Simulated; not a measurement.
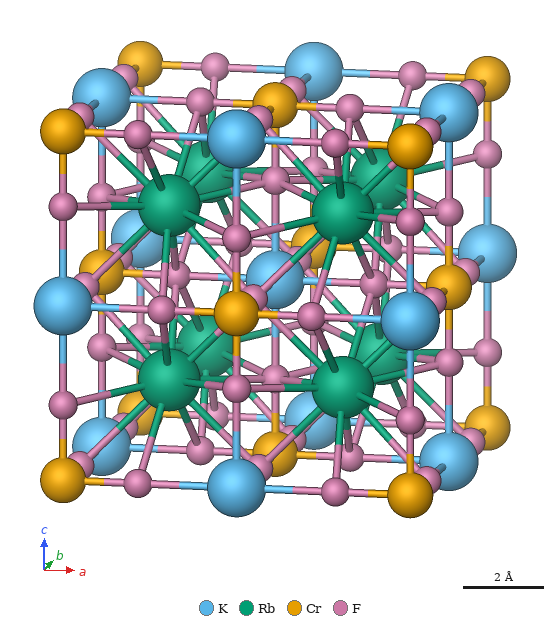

The starting point is solid KRb2CrF6 (set up in Fm-3m). Style: ball-and-stick. Shown: the conventional cell (4 times the calculation's cell), slightly off an axis. Lengths and directions refer to the drawn axes.

All numbers below come from an electronic-structure code, DFT PBE, scalar-relativistic, plane waves, PAW. (plane-wave cutoff 420 eV; k-point mesh 6 × 6 × 6; occupations gaussian; smearing width 0.02 eV; collinear spin)

Change: The volume is changed by +6.0 %. The atoms are relaxed in that cell.

### What is the effect?

It costs 6.2 meV per atom. The pressure goes from 0.0 to −1.7 GPa. The absolute magnetisation per cell goes from 3.16 to 3.17 μB (net moment 3.00 and 3.00 μB). The drawn cell changes as follows: a = b = c 8.969 → 9.145 Å (+2.0 %); the volume changes by +6.0 %. The largest moves relative to the cell, 0.026 Å, are those of F atoms. Rb and Cr and K stay in place. Near-neighbour distances before and after: F–K 2.551 → 2.627 Å, F–Rb 3.186 → 3.251 Å, Cr–F 1.934 → 1.946 Å. The space group stays Fm-3m (No. 225).

The changed structure in the same view:

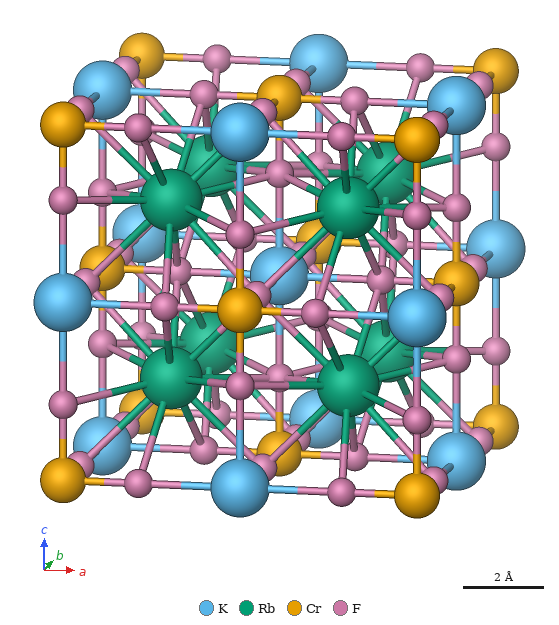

Run times: of two timed runs behind this (inputs of 10 atoms), the shorter took 71 s of wall time and the longer 2.1 min, on 2 threads of AMD EPYC (Zen 3). Among them: PBE relaxation, 71 s. The hosts were shared, so the times are rough. The program was a development build.
